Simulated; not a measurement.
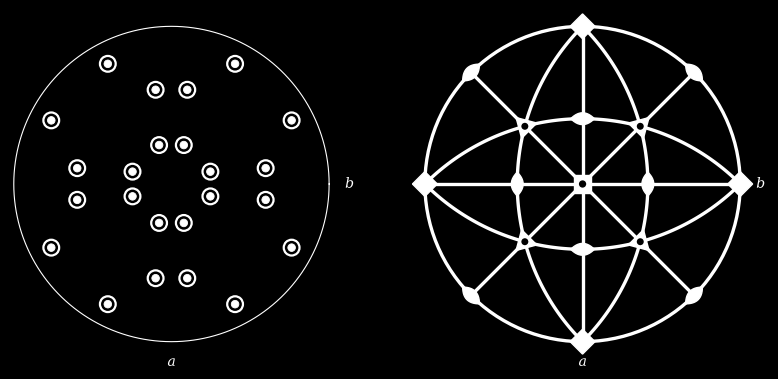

Stereographic projection: filled dots lie in the upper hemisphere, open rings in the lower; heavy lines are mirror planes (a heavy rim: a mirror in the plane of the page); lens, triangle, square and hexagon are 2-, 3-, 4- and 6-fold axes, a lens in an open square is −4, a triangle in an open hexagon −6; thin dashed diameters join the ends of axes that lie in the page; a small open circle marks inversion. The c axis points at the viewer. Left: one general form; right: the symmetry elements. Computed from the symmetry operations of a computed or model structure of composition Na3ClO.

Question: Identify the point group and its elements.

Answer: m-3m (Oh), order 48, cubic system: three fourfold axes, four threefold axes, six twofold axes, nine mirror planes, an inversion centre.

Question: Which physical properties does it allow?

Answer: It is centrosymmetric, so neither piezoelectric nor pyroelectric; it is not chiral.

The r2SCAN relaxation behind this (5 atoms in its input) took 16 s on 2 threads of AMD EPYC 7R13 (Zen 3). Command: `dft run input.yaml --threads 2 --pin off --max-ram 29491MiB --backend cpu --events-out ev --progress --plain --runs-dir out`. The host was shared, so the time is rough. The program was a development build.
